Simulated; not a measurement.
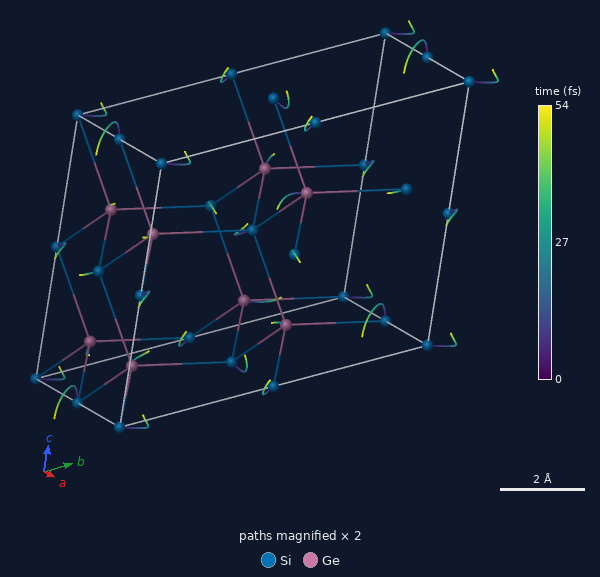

Molecular dynamics of a 16-atom cell of SiGe (set up in F-43m), 54 fs long. Lines trace each atom's path, coloured by time; spheres stand at the starting positions. The excursions are magnified 2 times. Seen slightly off an axis in the reduced simulation cell.

The calculation used DFT PBE, scalar-relativistic, plane waves, PAW. Set-up: plane-wave cutoff 420 eV; k-point mesh 2 × 2 × 2; Fermi-Dirac smearing 0.224 eV; volume 1.1 times that of the reference cell; constant energy (NVE); velocities drawn for 2600 K; time step 1.5 fs.

Q: What do the traces tell about the motion?

A: In the second half of the run the atoms are, in the root-mean-square, this far from where they began (common drift taken out): Ge 0.26 Å, Si 0.23 Å. The run lasts only 54 fs, too short to tell vibration from diffusion.

Run time: the PBE dynamics run behind this (16 atoms in its input) took 3.2 min of wall time on 4 threads (processor not recorded). The program was a development build.
